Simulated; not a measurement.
SiO2

```cif
data_structure
_symmetry_space_group_name_H-M 'P 1'
_symmetry_Int_Tables_number 1
_cell_length_a 9.0099
_cell_length_b 9.0099
_cell_length_c 5.2727
_cell_angle_alpha 90.000
_cell_angle_beta 90.000
_cell_angle_gamma 90.000
_cell_volume 428.02
loop_
_atom_site_label
_atom_site_type_symbol
_atom_site_fract_x
_atom_site_fract_y
_atom_site_fract_z
_atom_site_occupancy
Si1 Si 0.32307 0.32307 0.50000 1
Si2 Si 0.82307 0.82307 0.00000 1
Si3 Si 0.82307 0.17693 0.00000 1
Si4 Si 0.32307 0.67693 0.50000 1
Si5 Si 0.17693 0.82307 0.00000 1
Si6 Si 0.67693 0.32307 0.50000 1
Si7 Si 0.17693 0.17693 0.00000 1
Si8 Si 0.67693 0.67693 0.50000 1
O1 O 0.79053 0.00000 0.00000 1
O2 O 0.29053 0.50000 0.50000 1
O3 O 0.00000 0.20947 0.00000 1
O4 O 0.50000 0.70947 0.50000 1
O5 O 0.00000 0.79053 0.00000 1
O6 O 0.50000 0.29053 0.50000 1
O7 O 0.20947 0.00000 0.00000 1
O8 O 0.70947 0.50000 0.50000 1
O9 O 0.25000 0.25000 0.75000 1
O10 O 0.75000 0.75000 0.25000 1
O11 O 0.75000 0.25000 0.25000 1
O12 O 0.25000 0.75000 0.75000 1
O13 O 0.25000 0.75000 0.25000 1
O14 O 0.75000 0.25000 0.75000 1
O15 O 0.25000 0.25000 0.25000 1
O16 O 0.75000 0.75000 0.75000 1
```

Space group I4/mmm; a structure from a database of computed crystals, not necessarily the ambient phase.

The calculation used an electronic-structure code, Kohn-Sham DFT of a periodic cell, PBE, built-in PAW.

Q: Predict the valence pseudo-density and electron localisation function between the atoms.

A: Si–O (1.62 Å): ρ is about 1.2 e/Å³ halfway; the ELF peaks at about 0.85 between the atoms: a polar covalent bond.

Q: Does the calculation give a band gap?

A: It is gapped, with a Kohn–Sham gap of 5.4 eV on the k-point mesh (the band edges may lie off the mesh, which would make the gap smaller).

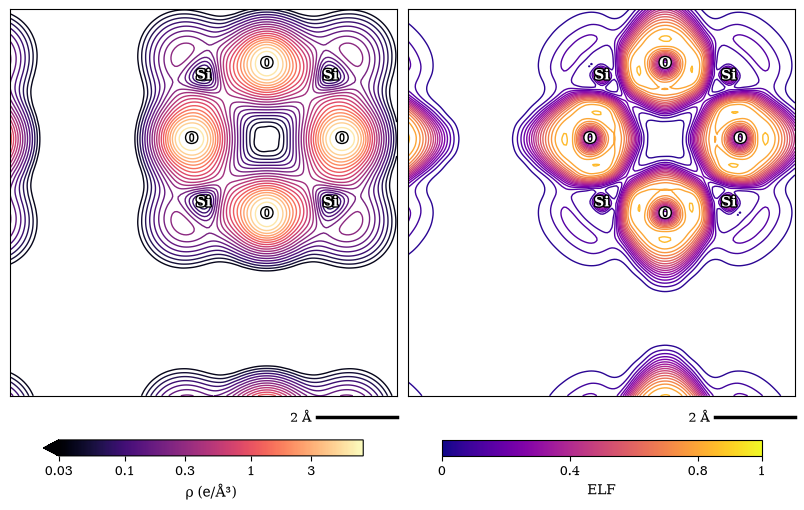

Computed valence pseudo-density and electron localisation function on the (001) plane of the conventional cell, in this order. 

In a PAW calculation such maps are meaningful between the atoms, not at the nuclei.

Run time: the PBE cell relaxation behind this (12 atoms in its input) took 87 s of wall time on 4 threads of Intel Xeon at 2.5 GHz (Skylake/Cascade Lake), with a peak memory of 0.75 GiB. Command: `dft run input.yaml --threads 4 --pin off --max-ram 11264MiB --backend cpu --events-out ev --progress --plain --runs-dir out`. The host was shared, and the program was a development build.
